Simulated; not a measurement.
## Electronic structure of HfTe$_{2}$ in real space

```cif
data_structure
_symmetry_space_group_name_H-M 'P 1'
_symmetry_Int_Tables_number 1
_cell_length_a 3.9924
_cell_length_b 3.9924
_cell_length_c 7.0324
_cell_angle_alpha 90.000
_cell_angle_beta 90.000
_cell_angle_gamma 120.000
_cell_volume 97.07
loop_
_atom_site_label
_atom_site_type_symbol
_atom_site_fract_x
_atom_site_fract_y
_atom_site_fract_z
_atom_site_occupancy
Hf1 Hf 0.00000 0.00000 0.00000 1
Te1 Te 0.66667 0.33333 0.75270 1
Te2 Te 0.33333 0.66667 0.24730 1
```

Space group P-3m1; a structure from a database of computed crystals, not necessarily the ambient phase.

These are results of an electronic-structure code Kohn-Sham DFT of a periodic cell, PBE, built-in PAW, not measurements.

The density is the valence pseudo-density of a PAW calculation; it isn't the true density close to the nuclei.

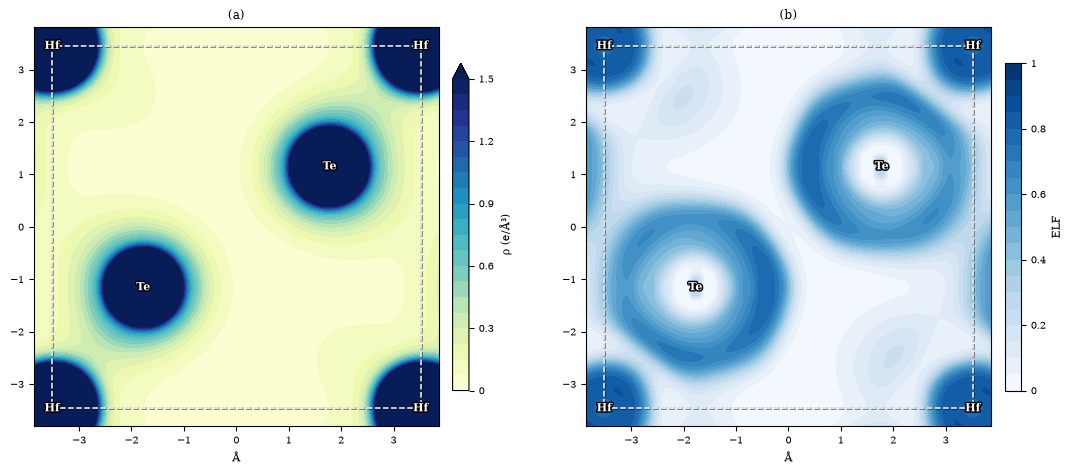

Figure 1. (a) valence pseudo-density; (b) ELF on the (110) plane of the conventional cell.

Question: What does the map show?

Answer: Atoms in the plane: Hf and Te.
Hf–Te (2.89 Å): ρ at the midpoint is about 0.36 e/Å³; the ELF peaks at about 0.70 in the valence shell of Te, 1.3 Å from its nucleus, and is about 0.60 at the midpoint.
Between the atoms the lowest density in this plane is 0.008 e/Å³.
The features right at Hf lie inside the PAW spheres, where the map follows smoothed inner orbitals and isn't to be read closely.

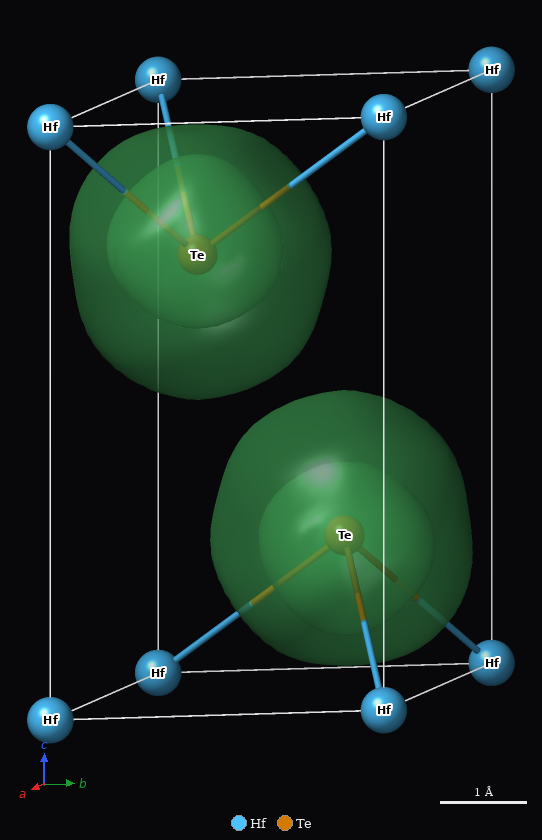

Figure 2. Isosurface of the electron localisation function at 0.55 (green), seen slightly off an axis. Only the valence region is drawn (cores and ρ < 0.01 e/Å³ removed). Sticks mark near contacts.

Question: Identify the bonds, lone pairs and shells in this picture.

Answer: The ELF exceeds this value in two regions wrapped around Te (the valence shell of each), counted in one cell of 3 atoms. Any copies at cell faces, edges or corners count once.

Question: Metal or insulator at this level of theory?

Answer: It is gapless in this calculation (a metal or semimetal).

A run of the PBE single point behind this (3 atoms in its input) took 6.7 s of wall time on 2 threads of Intel Xeon Platinum 8175M (Skylake/Cascade Lake). The command was `dft run input.yaml --threads 2 --pin off --max-ram 5120MiB --backend cpu --events-out ev --progress --plain --runs-dir out`. The host was shared with other jobs. The program was a development build.
